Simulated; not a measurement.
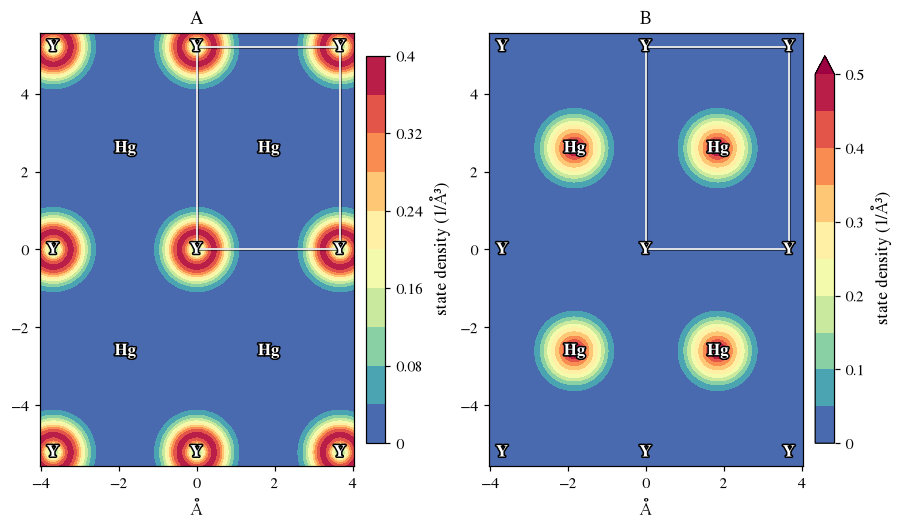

YHg: densities of the states in two energy windows, on the (101̄) plane of the conventional cell.

Space group Pm-3m. Spin-orbit coupling, left out here, splits and shifts the levels of such heavy elements, by tenths of an eV up to several eV.

Level of theory: DFT PBEsol, scalar-relativistic, plane waves, PAW.

In a PAW calculation such maps are meaningful between the atoms, not at the nuclei.

```
Y Hg
1.0
     3.68000    0.00000    0.00000
     0.00000    3.68000    0.00000
     0.00000    0.00000    3.68000
Y Hg
1 1
Direct
  0.50000 0.50000 0.50000
  0.00000 0.00000 0.00000
```

Match the panels to the energy ranges (zero at the Fermi level): −23.29 to −22.92 eV and −8.0 to −5.3 eV.

Panel A: −23.29 to −22.92 eV, a separate group of bands (semicore or deep states), mainly Y 4p (over 95 %).
Panel B: −8.0 to −5.3 eV, the lower third of the occupied valence band, mainly Hg 5d (90 %).
The characters are Löwdin shares on a minimal set of atomic orbitals.

Time and hardware: of two timed runs behind this (inputs of 2 atoms), the shorter needed 3.6 s of wall time and the longer 12 s, on one thread of Arm Neoverse V1. The hosts were shared with other jobs. The program was a development build.
